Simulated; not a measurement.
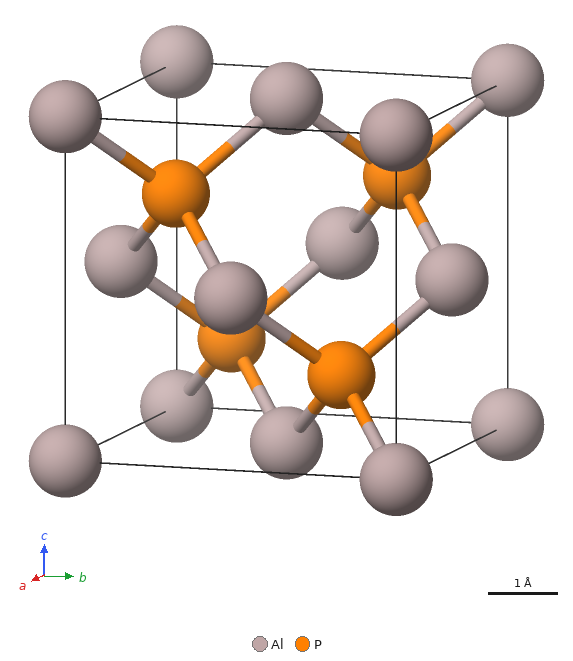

Phonons of solid AlP relaxed at 30 GPa, space group F-43m (No. 216), at the zone centre. A ball-and-stick model of the conventional cell (4 times the calculation's cell), seen slightly off an axis. Lengths and directions refer to the drawn axes.

Theory: DFT PBE, scalar-relativistic, plane waves, PAW. Set-up: plane-wave cutoff 420 eV; k-point mesh 10 × 10 × 10; occupations fixed; target pressure 30 GPa; no spin polarisation.

Frequencies are those without the non-analytic (LO–TO) term.

> Which optical modes does it have, at what frequencies, and is it stable there?

The calculation's cell holds 2 atoms, so there are 3 optical modes, in 1 level. The optical modes span T₂. No level is unstable.

```csv
level,symmetry,frequency (cm⁻¹),activity
1,T₂,557,infrared- and Raman-active
```

The modes drawn as arrows (one member of each degenerate set):

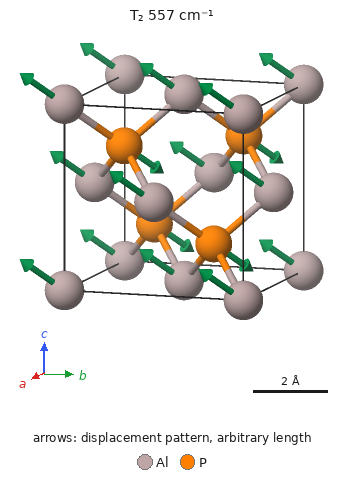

Time and hardware: the PBE phonon run behind this took 90 s of wall time on one thread of Intel Xeon at 2.5 GHz (Skylake/Cascade Lake), with a peak memory of 0.49 GiB. The host was shared, so the time is rough. The program was a development build.
